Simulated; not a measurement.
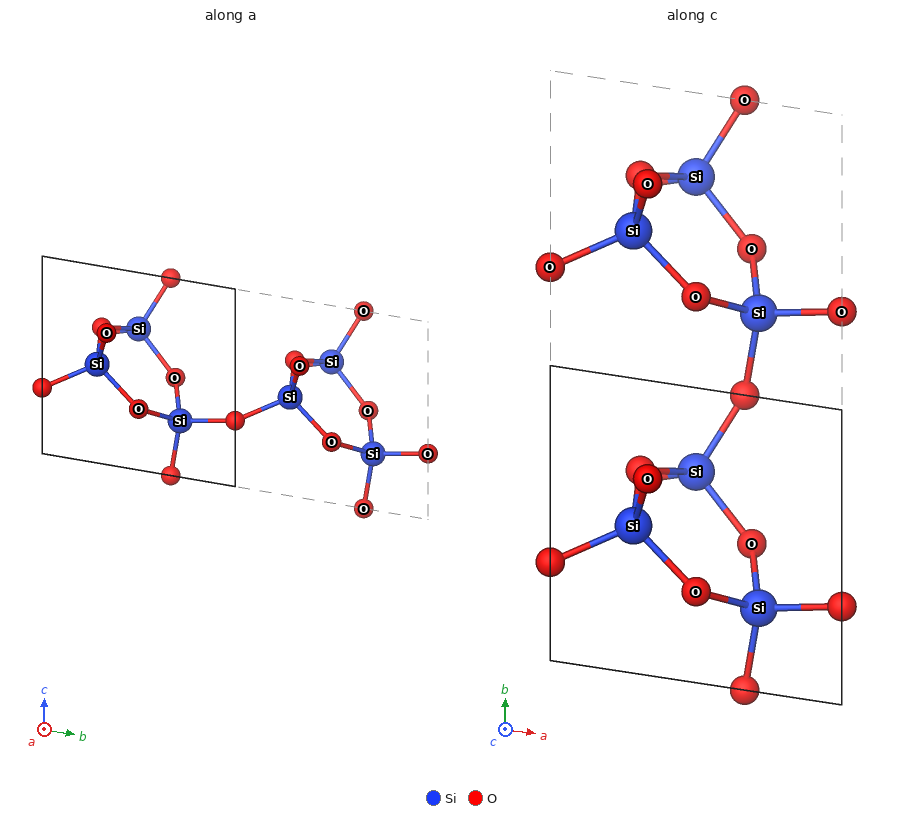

The crystal in a ball-and-stick representation, seen along the a axis and along the c axis. A 1×2×1 array of cells is drawn; the simulation cell has the solid edges.

Input for the calculation:
```yaml
crystal:
  lattice:
    - [3.9972591552, 2.3539750222, 2.6207600052]
    - [-3.9972591552, 2.3539750222, 2.6207600052]
    - [0.0, -4.7079500445, 2.6207600052]
  atoms:
    - { symbol: Si, position: [0.7148240461, 0.2851759539, 0.5] }
    - { symbol: Si, position: [0.5, 0.7148240461, 0.2851759539] }
    - { symbol: Si, position: [0.2851759539, 0.5, 0.7148240461] }
    - { symbol: O, position: [0.3089712515, 0.6910287485, 0.5] }
    - { symbol: O, position: [0.5, 0.3089712515, 0.6910287485] }
    - { symbol: O, position: [0.6910287485, 0.5, 0.3089712515] }
    - { symbol: O, position: [0.0, 0.3336112381, 0.6663887619] }
    - { symbol: O, position: [0.6663887619, 0.0, 0.3336112381] }
    - { symbol: O, position: [0.3336112381, 0.6663887619, 0.0] }
basis:
  ecutwfc: 420
kpoints:
  mp_grid: { grid: [6, 6, 6] }
hamiltonian:
  xc: pbesol
scf:
  occupations: { method: gaussian, width: 0.05 }
output:
  forces: true
  stress: true
  eigenvalues: true
```
Run as:
```sh
dft run input.yaml --threads 2 --pin off --max-ram 5120MiB --backend cpu --events-out ev --progress --plain --runs-dir out
```

Level of theory and settings: DFT PBEsol, scalar-relativistic, plane waves, PAW, E_cut = 420 eV, 6×6×6 k-points, Gaussian smearing of 0.05 eV, no spin polarisation.

> What does the calculation say: metal or gapped?

An insulator at this level, with a gap of 5.54 eV on the k-mesh (the true edges may lie between mesh points, so the gap can be somewhat smaller).

> Which way would the volume go on relaxing?

The computed pressure is -2.7 GPa (stretched: it would shrink). The stress isn't hydrostatic: its largest component is 5.5 GPa in size.

The cell started as a structure listed in the Materials Project. The cell was then strained or its atoms displaced on purpose. It was run through an electronic-structure code as a DFT input.

At this level of theory the run's own cell isn't at rest (force components up to 0.6 eV/Å), so its distances can differ from those at equilibrium, the more so the softer the solid.

The PBEsol single point behind this (9 atoms in its input) took 10 s of wall time on 2 threads of Intel Xeon at 2.6 GHz (Ice Lake), with a peak memory of 0.54 GiB. The host was shared, and the program was a development build.
